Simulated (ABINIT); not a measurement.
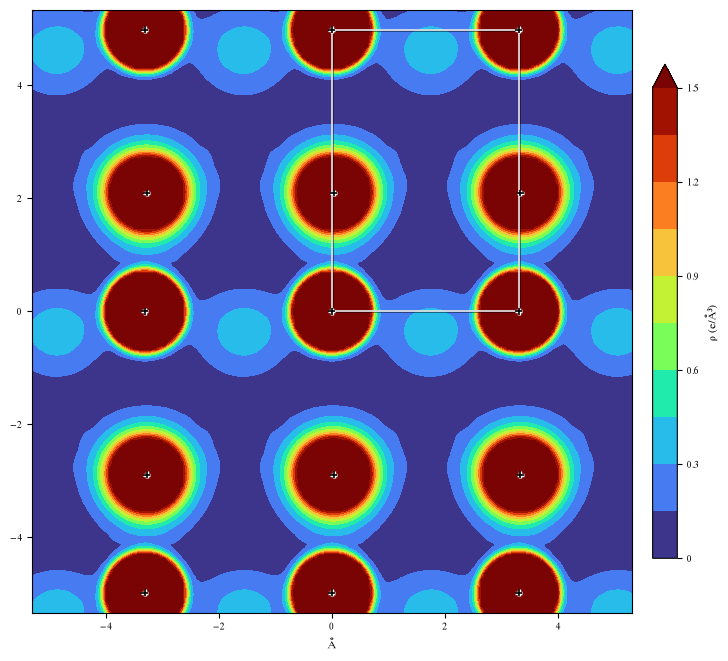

The valence electron density on a plane through atoms (crosses mark nuclei in the plane).

The calculation used Kohn-Sham DFT of a periodic cell, PBE, JTH PAW PBE v2.0 (ABINIT 10.8.3).

Candidates:
A. Br, a = 2.85 Å, b = 2.85 Å, c = 7.16 Å, α = 90.00°, β = 90.00°, γ = 90.00°. Space group I4/mmm; a cell that goes back to a database of computed crystals (as listed there, or changed since), not necessarily the ambient phase.
B. MgO, a = 3.31 Å, b = 3.31 Å, c = 4.98 Å, α = 90.00°, β = 90.00°, γ = 120.00°. Space group P1; a cell that goes back to a database of computed crystals (as listed there, or changed since), not necessarily the ambient phase; not relaxed (largest force 1.5 eV/Å); computed pressure about 4 GPa in this cell.
C. Cr, a = 2.97 Å, b = 2.97 Å, c = 2.97 Å, α = 90.00°, β = 90.00°, γ = 90.00°. Space group Im-3m; a cell that goes back to a database of computed crystals (as listed there, or changed since), not necessarily the ambient phase; computed pressure about −25 GPa in this cell; spin-polarised.

Which candidate gave the map?

Answer. Candidate B: MgO on the (010) plane of the conventional cell, which holds Mg and O. Mg–O (2.09 Å): ρ at the midpoint is about 0.34 e/Å³.

Run times: 3 timed runs behind this (PBE single point) needed 35 s to 5.7 min of wall time each, on one thread of Arm Neoverse V1. Launch command: `abinit run.abi > log 2>&1`. The hosts were shared with other jobs, which can slow a run.
